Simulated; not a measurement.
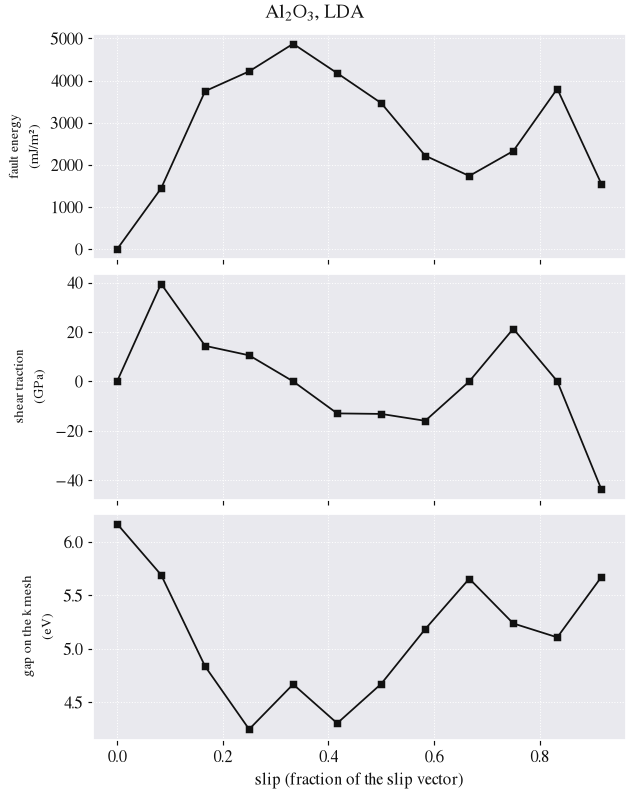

The plot gives the computed fault energy, shear traction and gap on the k mesh against slip for Al₂O₃, space group R-3 (No. 148).

The given structure:
```
CELL_PARAMETERS angstrom
-4.77133 0.00000 0.00000
-2.38566 -4.13209 0.00000
-2.38566 -1.37736 8.86180
ATOMIC_POSITIONS crystal
Al 0.00000 0.00000 0.68125
Al 0.50000 0.50000 0.18125
Al 0.25000 0.25000 0.93125
Al 0.75000 0.75000 0.43125
Al 0.15317 0.15317 0.22175
Al 0.65317 0.65317 0.72175
Al 0.34683 0.34683 0.64075
Al 0.84683 0.84683 0.14075
O 0.99616 0.60833 0.79378
O 0.49616 0.10833 0.29378
O 0.89167 0.21701 0.06872
O 0.39167 0.71701 0.56872
O 0.21701 0.50384 0.06872
O 0.71701 0.00384 0.56872
O 0.28299 0.99616 0.79378
O 0.78299 0.49616 0.29378
O 0.60833 0.28299 0.79378
O 0.10833 0.78299 0.29378
O 0.50384 0.89167 0.06872
O 0.00384 0.39167 0.56872
```

Computed with an electronic-structure code: rigid slide of a crystal across a plane by tilting cell vector c, one fault a cell, unrelaxed, by plane-wave density functional theory with PAW datasets, free energies less that of the undisturbed cell; scalar-relativistic. Level: LDA, no spin polarisation.

- wave cutoff: 420 eV
- k mesh: 6×6×3
- occupations: Gaussian
- smearing width: 0.05 eV
- k shift: (0, 0, 0) (mesh steps)
- start: relaxed
- height of the cut: 0 (fraction of cell vector c)
- slip vector: (1, 1) (multiples of cell vectors a and b)

> How high is the barrier to slip, and is there a metastable fault?

The highest fault energy among the points, a lower bound to the barrier to rigid slip along this vector, is 4870 mJ/m² at slip 0.333; a local minimum of 1740 mJ/m² at slip 0.667 lies on this line, which needn't make it a metastable fault.

> Read off the course of the shear traction.

It goes from 0.00 GPa at slip 0.0000 to −43.64 GPa at 0.9167, not monotonically, with a high of 39.49 GPa at 0.0833.

> How does the gap on the k mesh respond?

It stays open and runs from 6.169 eV at slip 0.0000 to 5.671 eV at 0.9167, with its least value, 4.247 eV, at 0.2500.

> What does the calculation give for the spacing at cut?

1.22 Å.

Keep in mind: odd k mesh can miss points on the zone edge.

Time and hardware: 12 of the runs behind this (LDA single point; inputs of 20 atoms) took 32 to 62 s of wall time each (median 41 s), on 2 threads of Intel Xeon Platinum 8259CL (Skylake/Cascade Lake). Launch command: `dft run input.yaml --threads 2 --pin off --max-ram 5120MiB --backend cpu --events-out ev --progress --plain --runs-dir out`. The hosts were shared with other jobs. The program was a development build.
